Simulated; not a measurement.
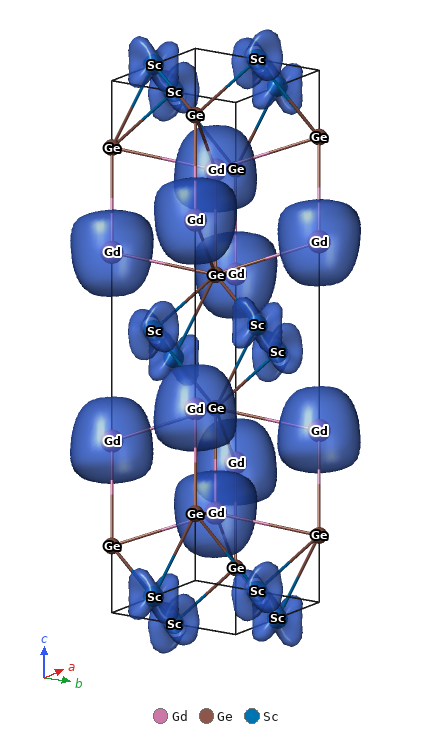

Figure 1: GdScGe. Isosurfaces of the magnetisation density (up minus down) at +0.04 (blue) and −0.04 e/Å³ (red), seen at an oblique angle. Sticks mark near contacts.

Space group I4/mmm; a structure from a database of computed crystals, not necessarily the ambient phase; spin-polarised.

Theory: DFT PBE, scalar-relativistic, plane waves, PAW.

In a PAW calculation such maps are meaningful between the atoms, not at the nuclei.

**Where is the spin, and how is it ordered?**

The spin density sits on Gd: +7.2 μB (×4) in one cell of 12 atoms, with smaller moments on other sites: Ge (up to −0.05 μB) and Sc (up to +0.18 μB): parallel moments (a ferromagnetic arrangement) in this solution. The cell of the calculation (6 atoms) carries 15.8 μB of net spin moment. Only one sign reaches the isovalue.

The PBE cell relaxation behind this (6 atoms in its input) took 2.2 min of wall time on 8 threads of Arm Neoverse V1, with a peak memory of 1.7 GiB. The host was shared with other jobs. The program was a development build.
